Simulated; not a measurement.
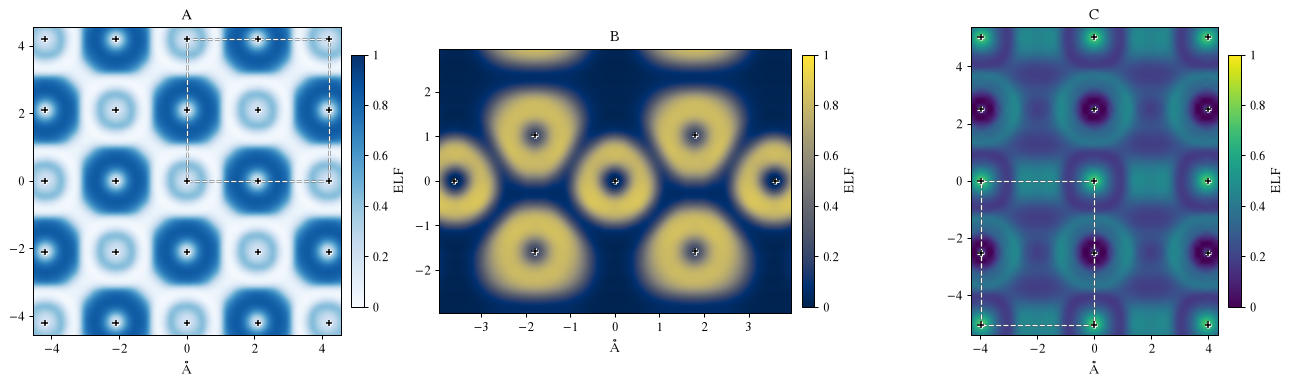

The electron localisation function of 3 systems, each on a plane through atoms (crosses mark nuclei in the plane).

These are results of DFT r2SCAN, scalar-relativistic, plane waves, PAW, not measurements.

System 1: Ni2Ge, the (100) plane of the conventional cell. Space group P6₃/mmc; a cell that goes back to a database of computed crystals (as listed there, or changed since), not necessarily the ambient phase; started from the database_194 prototype, which need not be the ambient phase; computed without spin polarisation.

```yaml
crystal:
  lattice:
    - [3.97814, 0.00000, 0.00000]
    - [-1.98907, 3.44517, 0.00000]
    - [0.00000, 0.00000, 5.03738]
  atoms:
    - { symbol: Ni, position: [0.66667, 0.33333, 0.25000] }
    - { symbol: Ni, position: [0.33333, 0.66667, 0.75000] }
    - { symbol: Ni, position: [0.00000, 0.00000, 0.00000] }
    - { symbol: Ni, position: [0.00000, 0.00000, 0.50000] }
    - { symbol: Ge, position: [0.66667, 0.33333, 0.75000] }
    - { symbol: Ge, position: [0.33333, 0.66667, 0.25000] }
```

System 2: ZrO2, the (010) plane of the conventional cell. Space group P4₂/nmc.

System 3: MgO, the (010) plane of the conventional cell. Space group Fm-3m; started from the CuPt (L1_1)_166 prototype, which need not be the ambient phase.

```xyz
8
Lattice="4.2045 0.0000 0.0000 0.0000 4.2045 0.0000 0.0000 0.0000 4.2045" Properties=species:S:1:pos:R:3 pbc="T T T"
Mg    0.0000    0.0000    0.0000
Mg    2.1022    2.1022    0.0000
Mg    2.1022    0.0000    2.1022
Mg    0.0000    2.1022    2.1022
O     2.1022    0.0000    0.0000
O     0.0000    2.1022    0.0000
O     0.0000    0.0000    2.1022
O     2.1022    2.1022    2.1022
```

Which map belongs to which system?

Answer. Panel A is system 3, MgO: the plane holds Mg and O. Mg–O (2.10 Å): the ELF peaks at about 0.85 in the valence shell of O, 0.6 Å from its nucleus, and is about 0.35 at the midpoint (a largely ionic contact). Panel B is system 2, ZrO2: the plane holds Zr and O. Zr–O (2.07 Å): the ELF peaks at about 0.85 in the valence shell of O, 0.6 Å from its nucleus, and drops to about 0.25 between the two atoms: no shared electron pair shows on this line. Panel C is system 1, Ni2Ge: the plane holds Ni and Ge. Ni–Ge (2.52 Å): the ELF is about 0.35 at the midpoint.

Wall time of the runs: r2SCAN single point (6 atoms), 20 s on 2 threads; r2SCAN cell relaxation (2 runs, 2 to 6 atoms), 3.5 s to 2.4 min each on one thread. They ran on various AMD EPYC and Intel Xeon processors. Launch command of the longest: `dft run input.yaml --threads 1 --pin off --max-ram 3072MiB --backend cpu --events-out ev --progress --plain --runs-dir out`. The times give a sense of scale, and aren't a controlled comparison. The hosts were shared, so the times are rough. The program was a development build.
